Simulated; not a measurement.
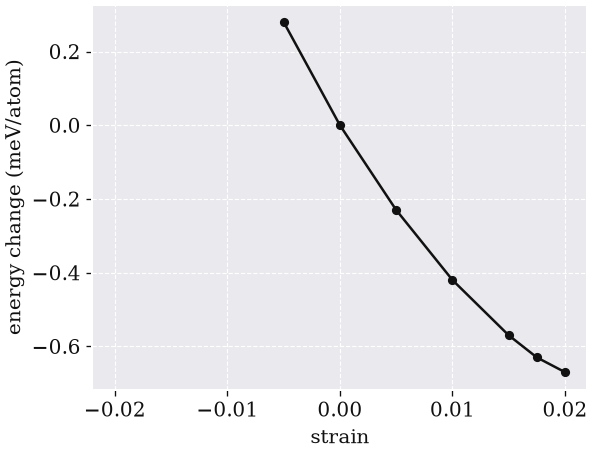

The plot gives the computed energy change against strain for Rb, space group Im-3m (No. 229).

The given structure:
```xyz
1
Lattice="-2.8060 2.8060 2.8060 2.8060 -2.8060 2.8060 2.8060 2.8060 -2.8060" Properties=species:S:1:pos:R:3 pbc="T T T"
Rb    0.0000    0.0000    0.0000
```

Method: homogeneous strain of a crystal along one Voigt pattern with engineering shear, fractional coordinates fixed, by plane-wave density functional theory with PAW datasets, free energies less that of the undisturbed cell; scalar-relativistic. Level: PBE, no spin polarisation.

wave cutoff 420 eV; k mesh 12×12×12; occupations Gaussian; smearing width 0.15 eV; k shift (0, 0, 0) (mesh steps); start as given; strain pattern (1, 0, 0, 0, 0, 0) (xx yy zz yz xz xy with engineering shear).

The points at strain −0.0200, −0.0150 and −0.0100 are left out of the plot. What values does the calculation give there?

```
 strain  energy change (meV/atom)
-0.0200                      1.40
-0.0150                      0.98
-0.0100                      0.60
```

Keep in mind: reference crystal is not relaxed.

Timing: 10 of the runs behind this (PBE single point) needed 3.6 to 6.3 s of wall time each (median 5.8 s), on one thread of Arm Neoverse V1 (where recorded). Launch command of the longest: `dft run input.yaml --threads 1 --pin off --max-ram 1228MiB --backend cpu --events-out ev --progress --plain --runs-dir out`. Some hosts were shared with other jobs. The program was a development build.
